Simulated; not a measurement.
The coordinates of a crystal:

```
CELL_PARAMETERS angstrom
3.90689 0.00000 0.00000
0.00000 3.90689 0.00000
0.00000 0.00000 5.30417
ATOMIC_POSITIONS crystal
Ga 0.00000 0.00000 0.00000
P 0.50000 0.00000 0.25000
Ga 0.50000 0.50000 0.50000
P 0.00000 0.50000 0.75000
```

Before looking at a picture, describe the arrangement of atoms.

Answer. Formula: GaP. Its lattice is body-centred tetragonal, its space group I-4m2 (No. 119). In the cell are 2 Ga, 2 P, which makes 2 formula units. The polyhedra are GaP4 tetrahedra; they share corners. Each Ga atom is coordinated by four P in a tetrahedral arrangement at 2.36 Å. P is linked to four Ga in a tetrahedral arrangement at 2.36 Å. The bonds build a three-dimensional framework.

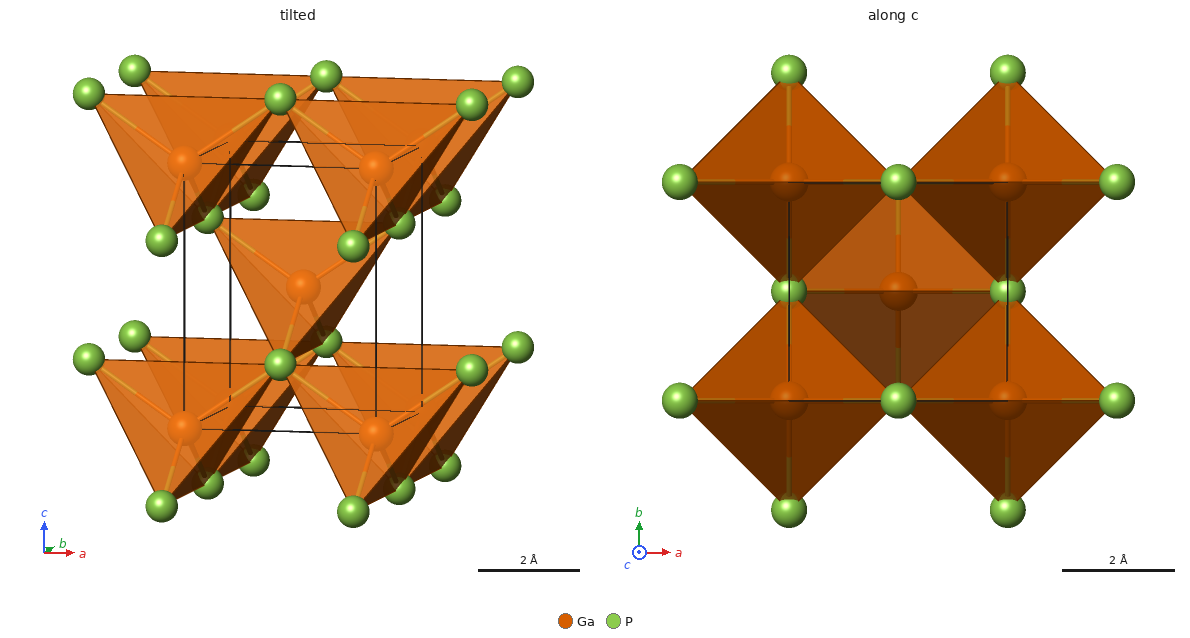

The image is a polyhedral drawing of a crystal, viewed slightly off an axis and along the c axis. One conventional unit cell is framed, with atoms on its boundary repeated. A few atoms beyond the faces are included.

The structure comes from a structure as deposited in the Crystallography Open Database. The cell was then strained or its atoms displaced on purpose. It went into a calculation with the program.

Timing: a run of the r2SCAN single point behind this (2 atoms in its input) took 17 s (wall time) on one thread of AMD EPYC (Zen 3), with a peak memory of 0.52 GiB. The command was `dft run input.yaml --threads 1 --pin off --max-ram 2560MiB --backend cpu --events-out ev --progress --plain --runs-dir out`. The host was shared, and the program was a development build.
